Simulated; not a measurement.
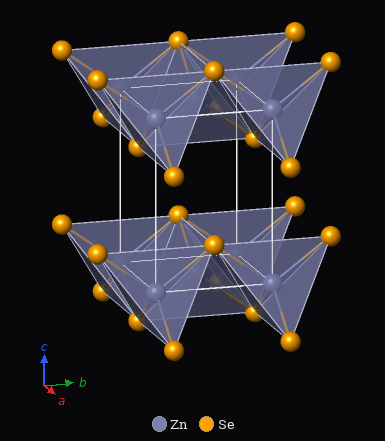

A polyhedral rendering, viewed slightly off an axis. The wireframe shows the simulation cell. Some neighbours outside the box are added.

Input
```yaml
crystal:
  lattice:
    - [4.107702, 0.0, 0.0]
    - [0.0, 4.107702, 0.0]
    - [0.0, 0.0, 6.07035]
  atoms:
    - { symbol: Zn, position: [0.0, 0.0, 0.0] }
    - { symbol: Zn, position: [0.5, 0.5, 0.0] }
    - { symbol: Se, position: [0.0, 0.5, 0.24628] }
    - { symbol: Se, position: [0.5109550303, 0.0, 0.75372] }
basis:
  ecutwfc: 420
kpoints:
  mp_grid: { grid: [8, 8, 6] }
hamiltonian:
  xc: pbe
scf:
  occupations: { method: gaussian, width: 0.02 }
output:
  forces: true
  stress: true
  eigenvalues: true
```
Run as:
```sh
dft run input.yaml --threads 1 --pin off --max-ram 1331MiB --backend cpu --events-out ev --progress --plain --runs-dir out
```

Computational set-up: DFT PBE, scalar-relativistic, plane waves, PAW, E_cut = 420 eV, k-point mesh 8×8×6, Gaussian smearing of 0.02 eV, no spin polarisation.

Is it conducting or gapped at this level?

Answer. A semiconductor at this level, with a gap of 1.96 eV on the k-mesh (the true edges may lie between mesh points, so the gap can be somewhat smaller).

Under what pressure is the structure?

Answer. The computed pressure is -0.2 GPa (stretched: it would shrink).

It derives from a structure listed in the Materials Project. The cell was then strained or its atoms displaced on purpose. A calculation with the program used it as input.

Timing: the PBE single point behind this (4 atoms in its input) took 65 s of wall time on one thread (processor not recorded). The program was a development build.
